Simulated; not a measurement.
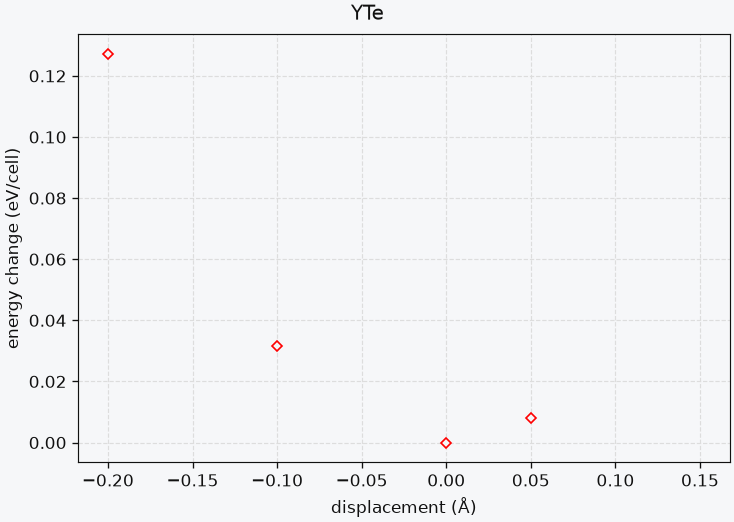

The picture above shows the energy change against displacement for YTe, space group Fm-3m (No. 225).

The given structure:
```xyz
2
Lattice="0.0000 3.0475 3.0475 3.0475 0.0000 3.0475 3.0475 3.0475 0.0000" Properties=species:S:1:pos:R:3 pbc="T T T"
Y     0.0000    0.0000    0.0000
Te    3.0475    3.0475    3.0475
```

Method: all atoms of one element of a crystal moved along a line, all else fixed, by plane-wave density functional theory with PAW datasets, free energies less that of the undisturbed cell; scalar-relativistic. Level: r2SCAN, no spin polarisation.

```csv
setting,value
wave cutoff,500 eV
k mesh,14×14×14
occupations,Gaussian
smearing width,0.15 eV
k shift,"(0, 0, 0) (mesh steps)"
start,as given
moved element,Te
direction,"(0, -0.7071, -0.7071) (Cartesian unit vector)"
```

The point at displacement 0.15 Å is left out of the plot. What does the calculation give there?

```csv
displacement (Å),energy change (eV/cell)
0.15,0.0713
```

Caveats: reference crystal is not relaxed.

Cost: 5 of the runs behind this (r2SCAN single point; inputs of 2 atoms) took 16 s to 3 min of wall time each (median 2.1 min), on one thread of Arm Neoverse V1 or Arm Neoverse V2. The hosts were shared, so the times are rough. The program was a development build.
